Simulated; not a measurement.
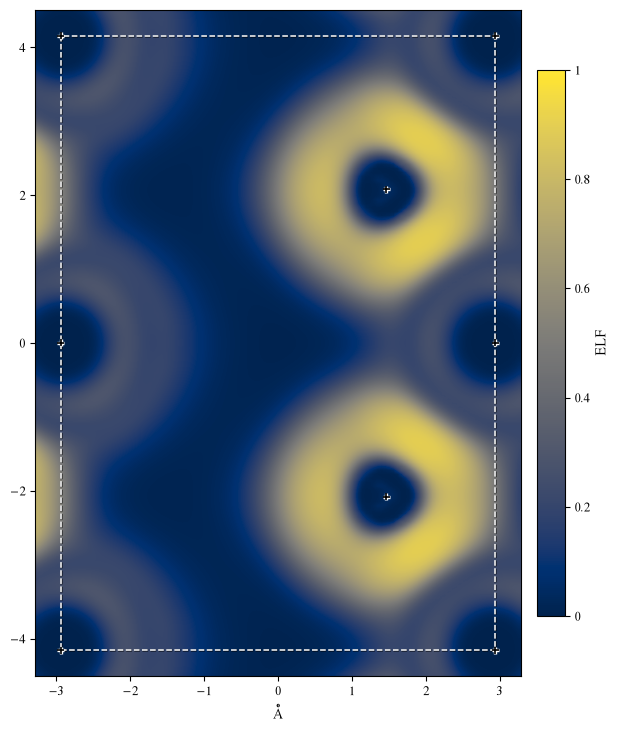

The electron localisation function on a plane through atoms (crosses mark nuclei in the plane).

Theory: DFT PBEsol, scalar-relativistic, plane waves, PAW.

Candidates:
A. TiO, a = 4.96 Å, b = 4.96 Å, c = 2.84 Å, α = 90.00°, β = 90.00°, γ = 120.00°. Space group P-62m; a cell that goes back to a database of computed crystals (as listed there, or changed since), not necessarily the ambient phase; computed without spin polarisation.
B. ZnS, a = 5.36 Å, b = 5.36 Å, c = 5.36 Å, α = 90.00°, β = 90.00°, γ = 90.00°. Space group F-43m.
C. InP, a = 5.88 Å, b = 5.88 Å, c = 5.88 Å, α = 90.00°, β = 90.00°, γ = 90.00°. Space group F-43m.

Which candidate gave the map?

Answer. Candidate C: InP on the (101) plane of the conventional cell, which holds In and P. In–P (2.55 Å): the ELF peaks at about 0.90 in the valence shell of P, 0.9 Å from its nucleus, and is about 0.55 at the midpoint.

Timing: 3 timed runs behind this (PBEsol cell relaxation; inputs of 2 to 6 atoms) needed 8.5 s to 3.7 min of wall time each, on 1 to 2 threads of Arm Neoverse N1 or Arm Neoverse V1. The hosts were shared with other jobs. The program was a development build.
